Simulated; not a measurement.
## Single-point calculation of Ni (part 2 of 3)

Ni (62 atoms in the cell); DFT PBE, scalar-relativistic, plane waves, PAW, spin-polarised; cutoff 420 eV, 3×3×3 k-mesh, Gaussian smearing of 0.1 eV, collinear spins. The structure derives from a Materials Project entry. It belongs to a series of runs on one base structure; here: the perfect crystal in a cell of 62 atoms.

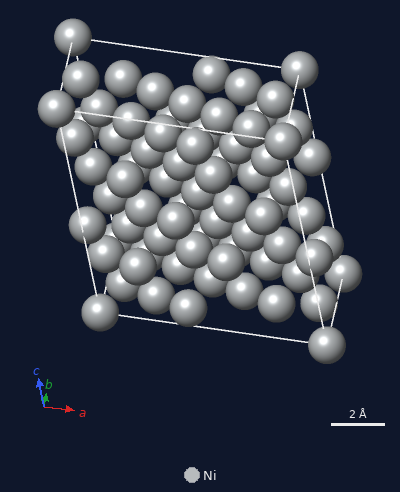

**Figure 1.** The structure (spheres-only view of the cell of the calculation, seen at an oblique angle).

Output, continued:
```
  k-point 1 ↑: bands = ["-85.5178", "-85.5121", "-85.5046", "-85.5044", "-85.5026", "-85.5024", "-85.5007", "-85.5005", "-85.4974", "-85.4969", ... 488 levels left out ..., "16.9119", "16.9161", "16.9189", "16.9221", "16.9343", "17.0021", "17.0103", "17.0157", "17.0357", "17.0722", "17.0786", "17.0982", "17.1036", "17.1235", "17.1309", "17.1348", "17.1407", "17.1741", "17.1850", "17.2063", "17.2066", "17.2078", "17.2147", "17.2269", "17.2274", "17.2578", "17.2666", "17.3148", "17.3210",
      "17.3239", "17.3321", "17.3420", "17.3437", "17.3453", "17.3489", "17.3545", "17.3748", "17.3771", "17.3816", "17.4002", "17.4022", "17.4125", "17.4176", "17.4188", "17.4204", "17.4235", "17.4259", "17.4337", "17.4489", "17.4553", "17.4625", "17.4786", "17.4860", "17.4955", "17.5206", "17.5325", "17.5343", "17.5366", "17.5393", "17.5442", "17.5444", "17.5445", "17.5610", "17.5671", "17.5672", "17.5703", "17.5749", "17.5894", "17.5929",
      "17.6186", "17.6270", "17.6272", "17.6419", "17.6461", "17.7489", "17.9353", "17.9792", "17.9796", "18.0075", "18.0608", "18.2329", "18.2546", "18.4183", "18.4597", "18.5674", "18.7344", "18.8551", "18.9070", "18.9836", "19.1344", "19.3922", "19.5293", "19.6059", "19.8172", "19.8178", "20.1855", "20.4919", "20.5111", "20.5121", "20.5678", "20.6404", "20.6923", "20.7495", "20.8644", "20.8957", "21.2692", "21.2890", "21.3864", "21.4657",
      "21.4791", "21.5365", "21.6082", "22.0792", "22.2671", "22.3701", "22.5630", "22.5802", "22.6527", "22.8637", "23.1747", "23.4373", "24.0857", "24.0978", "24.4871", "24.5269", "24.5517", "24.5591", "24.6366", "24.8849", "24.9724", "25.2210", "25.2576", "25.3674", "25.3980", "25.5151", "25.6241", "25.6376", "25.6479", "25.6853", "25.8004", "25.9904", "26.3776", "26.3800", "26.4754", "26.5969", "26.6375", "26.7077", "27.0770", "27.3157",
      "27.3179", "27.4953", "27.5789", "27.7818", "28.0422", "28.2296", "28.3295", "28.3975", "28.5690", "28.6197", "28.7053", "28.7310", "28.8036", "28.8351", "29.1515", "29.4266", "29.4627", "29.7075", "29.8656", "29.9548", "29.9935", "30.0888", "30.2111", "30.2131", "30.2225", "30.2382", "30.3124", "30.3628", "30.4029", "30.4151", "30.4259", "30.4292", "30.4626", "30.5225", "30.6081", "30.6586", "30.7959", "30.8692", "30.9158", "31.0833",
      "31.1465", "31.2294", "31.4012", "31.4203", "31.6590", "31.7498", "31.7556", "31.8065", "31.8407", "31.9073", "31.9927"]
  k-point 2 ↑: bands = ["-85.5150", "-85.5121", "-85.5120", "-85.5045", "-85.5030", "-85.5009", "-85.5004", "-85.4991", "-85.4974", "-85.4972", ... 488 levels left out ..., "16.9290", "16.9310", "16.9389", "16.9703", "16.9783", "16.9880", "16.9951", "17.0237", "17.0514", "17.0562", "17.0569", "17.0680", "17.0796", "17.0830", "17.1059", "17.1339", "17.1468", "17.1504", "17.1521", "17.1699", "17.2030", "17.2211", "17.2461", "17.2474", "17.2484", "17.2509", "17.2552", "17.2607", "17.2624",
      "17.2886", "17.2991", "17.3089", "17.3178", "17.3269", "17.3402", "17.3966", "17.4032", "17.4165", "17.4171", "17.4198", "17.4328", "17.4333", "17.4463", "17.4466", "17.4467", "17.4522", "17.4785", "17.4818", "17.4848", "17.4856", "17.4891", "17.4925", "17.4979", "17.5006", "17.5020", "17.5066", "17.5067", "17.5338", "17.5342", "17.5391", "17.5399", "17.5418", "17.5544", "17.5608", "17.5635", "17.5700", "17.5720", "17.5866", "17.5895",
      "17.5928", "17.6118", "17.6213", "17.6260", "17.6335", "17.6404", "17.6412", "17.6458", "17.7944", "17.8258", "17.8396", "18.0869", "18.1822", "18.6386", "18.6620", "18.8827", "18.9881", "19.0191", "19.0527", "19.0648", "19.6331", "19.6710", "19.7037", "19.7052", "19.7077", "19.7432", "19.8646", "19.8690", "19.8950", "19.9770", "20.0947", "20.4424", "20.4806", "20.7748", "20.9418", "21.0563", "21.0978", "21.1535", "21.2883", "21.4991",
      "21.8261", "21.8343", "21.9175", "21.9725", "22.3418", "22.4514", "22.6048", "22.6134", "22.8218", "22.9817", "23.1048", "23.7989", "24.0757", "24.1882", "24.2513", "24.4160", "24.4301", "24.5112", "24.8737", "24.8815", "24.9301", "25.2641", "25.2851", "25.3064", "25.3147", "25.4418", "26.1241", "26.1660", "26.2249", "26.3614", "26.5870", "26.7187", "26.9009", "26.9382", "27.0089", "27.1232", "27.2101", "27.2453", "27.2550", "27.2709",
      "27.3459", "27.6183", "27.6927", "27.7485", "27.7799", "27.7836", "27.7971", "28.0594", "28.0861", "28.1371", "28.1640", "28.1907", "28.1958", "28.2335", "28.2811", "28.3011", "29.0617", "29.1121", "29.1188", "29.2121", "29.2450", "29.5055", "29.5856", "29.6670", "29.8118", "29.8504", "29.8675", "30.0651", "30.0854", "30.3801", "30.3856", "30.4232", "30.4402", "30.5273", "30.7879", "30.8811", "30.9765", "30.9979", "31.0556", "31.0844",
      "31.1934", "31.2589", "31.3894", "31.4744", "31.4766", "31.6501", "31.9057", "31.9115", "31.9308", "32.0277", "32.1907"]
  k-point 5 ↓: bands = ["-84.6555", "-84.6501", "-84.6500", "-84.6476", "-84.6475", "-84.6455", "-84.6431", "-84.6397", "-84.6362", "-84.6349", ... 488 levels left out ..., "17.6249", "17.6277", "17.6294", "17.6361", "17.6418", "17.6637", "17.6787", "17.6920", "17.6927", "17.7104", "17.7413", "17.7449", "17.7832", "17.7921", "17.8500", "17.8556", "17.8574", "17.8771", "17.9040", "17.9097", "17.9225", "17.9270", "17.9417", "17.9910", "17.9918", "17.9920", "17.9991", "18.0004", "18.0266",
      "18.0332", "18.0383", "18.0591", "18.0899", "18.0914", "18.1009", "18.1011", "18.1059", "18.1216", "18.1278", "18.1280", "18.1487", "18.1723", "18.1742", "18.1799", "18.1977", "18.2404", "18.2448", "18.2477", "18.2708", "18.2744", "18.2907", "18.2909", "18.3093", "18.3171", "18.3231", "18.3251", "18.3258", "18.3373", "18.3392", "18.3448", "18.3591", "18.3620", "18.3764", "18.4136", "18.4667", "18.4897", "18.4957", "18.5069", "18.5160",
      "18.5177", "18.5215", "18.5331", "18.5384", "18.5390", "18.6293", "18.6421", "18.6909", "18.7366", "18.7832", "18.8349", "18.9988", "19.0201", "19.0398", "19.1372", "19.1442", "19.1866", "19.2545", "19.3244", "19.4630", "19.4770", "19.4814", "19.5324", "19.5368", "19.7661", "19.8112", "19.9028", "20.0240", "20.4517", "20.5246", "20.6769", "20.7633", "20.9049", "20.9748", "21.1138", "21.2038", "21.4225", "21.5890", "21.7625", "21.7810",
      "22.4303", "22.6910", "22.7241", "22.9708", "23.0461", "23.1027", "23.1030", "23.4485", "23.5861", "23.8323", "23.8673", "24.2520", "24.4216", "24.6187", "24.7148", "24.8148", "24.8882", "25.0520", "25.1032", "25.1656", "25.1840", "25.2654", "25.4598", "25.5068", "25.5326", "25.5335", "25.6035", "25.7806", "26.0096", "26.0955", "26.3091", "26.5033", "26.7649", "27.0559", "27.0743", "27.0883", "27.1575", "27.2347", "27.5402", "27.7028",
      "27.7176", "27.7428", "27.7429", "27.7612", "27.8950", "28.2442", "28.3558", "28.4230", "28.4387", "28.4885", "28.4909", "28.5988", "28.6763", "28.7727", "28.7961", "28.9496", "29.0025", "29.0189", "29.0301", "29.0473", "29.0773", "29.2553", "29.6122", "29.6678", "29.6945", "29.7103", "29.7189", "29.8533", "30.0811", "30.1311", "30.2974", "30.3601", "30.4790", "30.7651", "30.8848", "30.9550", "30.9972", "31.0285", "31.3060", "31.3896",
      "31.3940", "31.4002", "31.5946", "31.6309", "31.6341", "31.8305", "31.9450", "31.9960", "32.0560", "32.0797", "32.1341"]
--- Löwdin populations: 62 sites ---
  site symbol       q [e]    m [muB]
     0     Ni     17.7782     0.6749
     1     Ni     17.7782     0.6749
     2     Ni     17.7782     0.6749
     3     Ni     17.7782     0.6749
     4     Ni     17.7782     0.6749
     5     Ni     17.7782     0.6749
     6     Ni     17.7782     0.6749
     7     Ni     17.7782     0.6749
     8     Ni     17.7782     0.6749
     9     Ni     17.7782     0.6749
    10     Ni     17.7782     0.6749
    11     Ni     17.7782     0.6749
    12     Ni     17.7782     0.6749
    13     Ni     17.7782     0.6749
    14     Ni     17.7782     0.6749
    15     Ni     17.7782     0.6749
    16     Ni     17.7782     0.6749
    17     Ni     17.7782     0.6749
    18     Ni     17.7782     0.6749
    19     Ni     17.7782     0.6749
    20     Ni     17.7782     0.6749
    21     Ni     17.7782     0.6749
    22     Ni     17.7782     0.6749
    23     Ni     17.7782     0.6749
    24     Ni     17.7782     0.6749
    25     Ni     17.7782     0.6749
    26     Ni     17.7782     0.6749
    27     Ni     17.7782     0.6749
    28     Ni     17.7782     0.6749
    29     Ni     17.7782     0.6749
    30     Ni     17.7782     0.6749
    31     Ni     17.7782     0.6749
    32     Ni     17.7782     0.6749
    33     Ni     17.7782     0.6749
    34     Ni     17.7782     0.6749
    35     Ni     17.7782     0.6749
    36     Ni     17.7782     0.6749
    37     Ni     17.7782     0.6749
    38     Ni     17.7782     0.6749
    39     Ni     17.7782     0.6749
    40     Ni     17.7782     0.6749
    41     Ni     17.7782     0.6749
    42     Ni     17.7782     0.6749
    43     Ni     17.7782     0.6749
    44     Ni     17.7782     0.6749
    45     Ni     17.7782     0.6749
    46     Ni     17.7782     0.6749
    47     Ni     17.7782     0.6749
    48     Ni     17.7782     0.6749
    49     Ni     17.7782     0.6749
    50     Ni     17.7782     0.6749
    51     Ni     17.7782     0.6749
    52     Ni     17.7782     0.6749
    53     Ni     17.7782     0.6749
    54     Ni     17.7782     0.6749
    55     Ni     17.7782     0.6749
    56     Ni     17.7782     0.6749
    57     Ni     17.7782     0.6749
    58     Ni     17.7782     0.6749
    59     Ni     17.7782     0.6749
    60     Ni     17.7782     0.6749
    61     Ni     17.7782     0.6749
  spilling = 0.012323 (of n_electrons = 1116.000000)
```

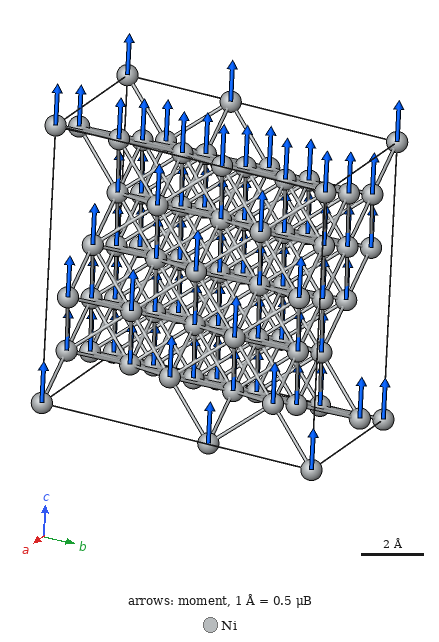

**Figure 2.** Magnetic moments of the sites as blue arrows (ball-and-stick view of the cell of the calculation, seen slightly off an axis); small moments hardly show. The run is collinear, so the axis drawn is arbitrary. Site moments: all 62 Ni atoms (0.68 μB). They are counted near the atoms and needn't add up to the moment of the cell. Atoms are counted from 1 in the order of the input.

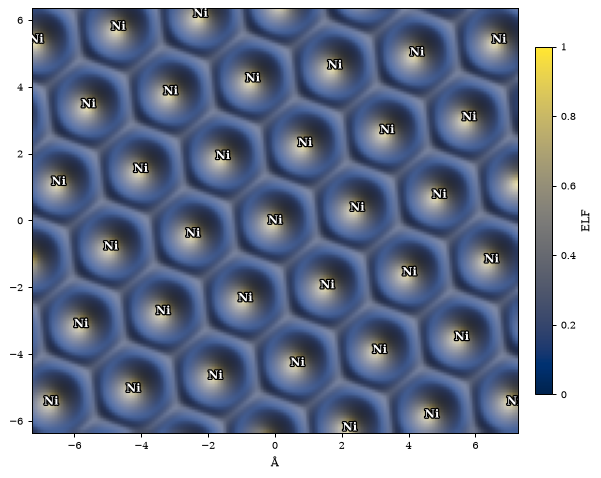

**Figure 3.** Electron localisation function on the (111) plane of the calculation cell. Atoms in the plane: Ni. Ni–Ni (2.49 Å): the ELF is about 0.25 at the midpoint; no localised pair between them. The strong features right at Ni lie inside the PAW spheres (semicore, d or f shells) and say nothing about bonding. The plotted fields are those of the smooth pseudo-waves, so they aren't physical inside the PAW spheres.

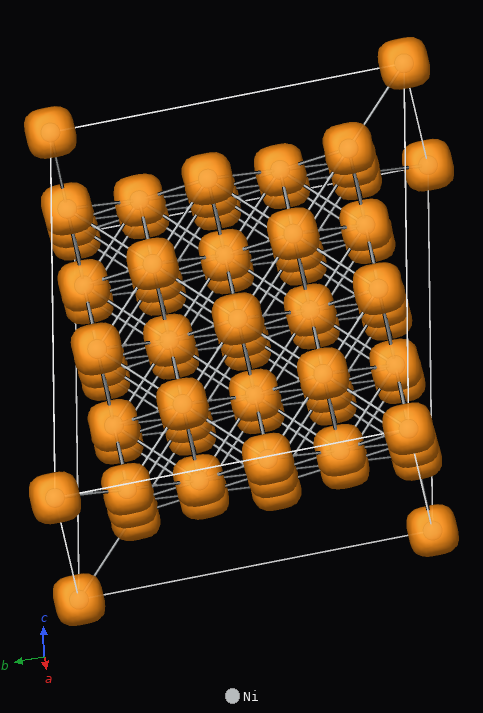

**Figure 4.** Isosurface of the spin density at +0.1 e/Å³ (orange), seen at an oblique angle. Sticks mark near contacts. The outline is the calculation cell. The cell of the calculation (62 atoms) carries 40.0 μB net.

This output came from the following input.

Input:
```yaml
crystal:
  lattice:
    - [0.0, -8.7961989847, 1.7592397969]
    - [-8.7961989847, 1.7592397969, 0.0]
    - [1.7592397969, 0.0, -8.7961989847]
  atoms:
    - { symbol: Ni, position: [0.8387096774, 0.1935483871, 0.9677419355], spin: 0.75 }
    - { symbol: Ni, position: [0.9193548387, 0.5967741935, 0.9838709677], spin: 0.75 }
    - { symbol: Ni, position: [0.6774193548, 0.3870967742, 0.935483871], spin: 0.75 }
    - { symbol: Ni, position: [0.435483871, 0.1774193548, 0.8870967742], spin: 0.75 }
    - { symbol: Ni, position: [0.8709677419, 0.3548387097, 0.7741935484], spin: 0.75 }
    - { symbol: Ni, position: [0.6290322581, 0.1451612903, 0.7258064516], spin: 0.75 }
    - { symbol: Ni, position: [0.8225806452, 0.1129032258, 0.564516129], spin: 0.75 }
    - { symbol: Ni, position: [0.7580645161, 0.7903225806, 0.9516129032], spin: 0.75 }
    - { symbol: Ni, position: [0.5161290323, 0.5806451613, 0.9032258065], spin: 0.75 }
    - { symbol: Ni, position: [0.2741935484, 0.3709677419, 0.8548387097], spin: 0.75 }
    - { symbol: Ni, position: [0.0322580645, 0.1612903226, 0.8064516129], spin: 0.75 }
    - { symbol: Ni, position: [0.9516129032, 0.7580645161, 0.7903225806], spin: 0.75 }
    - { symbol: Ni, position: [0.7096774194, 0.5483870968, 0.7419354839], spin: 0.75 }
    - { symbol: Ni, position: [0.4677419355, 0.3387096774, 0.6935483871], spin: 0.75 }
    - { symbol: Ni, position: [0.2258064516, 0.1290322581, 0.6451612903], spin: 0.75 }
    - { symbol: Ni, position: [0.9032258065, 0.5161290323, 0.5806451613], spin: 0.75 }
    - { symbol: Ni, position: [0.6612903226, 0.3064516129, 0.5322580645], spin: 0.75 }
    - { symbol: Ni, position: [0.4193548387, 0.0967741935, 0.4838709677], spin: 0.75 }
    - { symbol: Ni, position: [0.8548387097, 0.2741935484, 0.3709677419], spin: 0.75 }
    - { symbol: Ni, position: [0.6129032258, 0.064516129, 0.3225806452], spin: 0.75 }
    - { symbol: Ni, position: [0.8064516129, 0.0322580645, 0.1612903226], spin: 0.75 }
    - { symbol: Ni, position: [0.5967741935, 0.9838709677, 0.9193548387], spin: 0.75 }
    - { symbol: Ni, position: [0.3548387097, 0.7741935484, 0.8709677419], spin: 0.75 }
    - { symbol: Ni, position: [0.1129032258, 0.564516129, 0.8225806452], spin: 0.75 }
    - { symbol: Ni, position: [0.7903225806, 0.9516129032, 0.7580645161], spin: 0.75 }
    - { symbol: Ni, position: [0.5483870968, 0.7419354839, 0.7096774194], spin: 0.75 }
    - { symbol: Ni, position: [0.3064516129, 0.5322580645, 0.6612903226], spin: 0.75 }
    - { symbol: Ni, position: [0.064516129, 0.3225806452, 0.6129032258], spin: 0.75 }
    - { symbol: Ni, position: [0.9838709677, 0.9193548387, 0.5967741935], spin: 0.75 }
    - { symbol: Ni, position: [0.7419354839, 0.7096774194, 0.5483870968], spin: 0.75 }
    - { symbol: Ni, position: [0.5, 0.5, 0.5], spin: 0.75 }
    - { symbol: Ni, position: [0.2580645161, 0.2903225806, 0.4516129032], spin: 0.75 }
    - { symbol: Ni, position: [0.0161290323, 0.0806451613, 0.4032258065], spin: 0.75 }
    - { symbol: Ni, position: [0.935483871, 0.6774193548, 0.3870967742], spin: 0.75 }
    - { symbol: Ni, position: [0.6935483871, 0.4677419355, 0.3387096774], spin: 0.75 }
    - { symbol: Ni, position: [0.4516129032, 0.2580645161, 0.2903225806], spin: 0.75 }
    - { symbol: Ni, position: [0.2096774194, 0.0483870968, 0.2419354839], spin: 0.75 }
    - { symbol: Ni, position: [0.8870967742, 0.435483871, 0.1774193548], spin: 0.75 }
    - { symbol: Ni, position: [0.6451612903, 0.2258064516, 0.1290322581], spin: 0.75 }
    - { symbol: Ni, position: [0.4032258065, 0.0161290323, 0.0806451613], spin: 0.75 }
    - { symbol: Ni, position: [0.1935483871, 0.9677419355, 0.8387096774], spin: 0.75 }
    - { symbol: Ni, position: [0.3870967742, 0.935483871, 0.6774193548], spin: 0.75 }
    - { symbol: Ni, position: [0.1451612903, 0.7258064516, 0.6290322581], spin: 0.75 }
    - { symbol: Ni, position: [0.5806451613, 0.9032258065, 0.5161290323], spin: 0.75 }
    - { symbol: Ni, position: [0.3387096774, 0.6935483871, 0.4677419355], spin: 0.75 }
    - { symbol: Ni, position: [0.0967741935, 0.4838709677, 0.4193548387], spin: 0.75 }
    - { symbol: Ni, position: [0.7741935484, 0.8709677419, 0.3548387097], spin: 0.75 }
    - { symbol: Ni, position: [0.5322580645, 0.6612903226, 0.3064516129], spin: 0.75 }
    - { symbol: Ni, position: [0.2903225806, 0.4516129032, 0.2580645161], spin: 0.75 }
    - { symbol: Ni, position: [0.0483870968, 0.2419354839, 0.2096774194], spin: 0.75 }
    - { symbol: Ni, position: [0.9677419355, 0.8387096774, 0.1935483871], spin: 0.75 }
    - { symbol: Ni, position: [0.7258064516, 0.6290322581, 0.1451612903], spin: 0.75 }
    - { symbol: Ni, position: [0.4838709677, 0.4193548387, 0.0967741935], spin: 0.75 }
    - { symbol: Ni, position: [0.2419354839, 0.2096774194, 0.0483870968], spin: 0.75 }
    - { symbol: Ni, position: [0.0, 0.0, 0.0], spin: 0.75 }
    - { symbol: Ni, position: [0.1774193548, 0.8870967742, 0.435483871], spin: 0.75 }
    - { symbol: Ni, position: [0.3709677419, 0.8548387097, 0.2741935484], spin: 0.75 }
    - { symbol: Ni, position: [0.1290322581, 0.6451612903, 0.2258064516], spin: 0.75 }
    - { symbol: Ni, position: [0.564516129, 0.8225806452, 0.1129032258], spin: 0.75 }
    - { symbol: Ni, position: [0.3225806452, 0.6129032258, 0.064516129], spin: 0.75 }
    - { symbol: Ni, position: [0.0806451613, 0.4032258065, 0.0161290323], spin: 0.75 }
    - { symbol: Ni, position: [0.1612903226, 0.8064516129, 0.0322580645], spin: 0.75 }
basis:
  ecutwfc: 420
  xc_grid: 2
kpoints:
  mp_grid: { grid: [3, 3, 3], shift: [0.0, 0.0, 0.0] }
hamiltonian:
  xc: pbe
scf:
  occupations: { method: gaussian, width: 0.1 }
output:
  forces: true
  stress: true
  eigenvalues: true
  populations: true
  write_density: true
  write_potential: true
  elf: true
  volumetric_format: npy
magnetization:
  spin_polarized: true
```

Command:
```bash
dft run input.yaml --threads 8 --pin off --max-ram 20480MiB --backend cpu --events-out ev --progress --plain --runs-dir out
```

The PBE single point behind this (62 atoms in its input) took 4.3 min of wall time on 8 threads of Intel Xeon at 2.7 GHz, with a peak memory of 13 GiB. The host was shared, and the program was a development build.
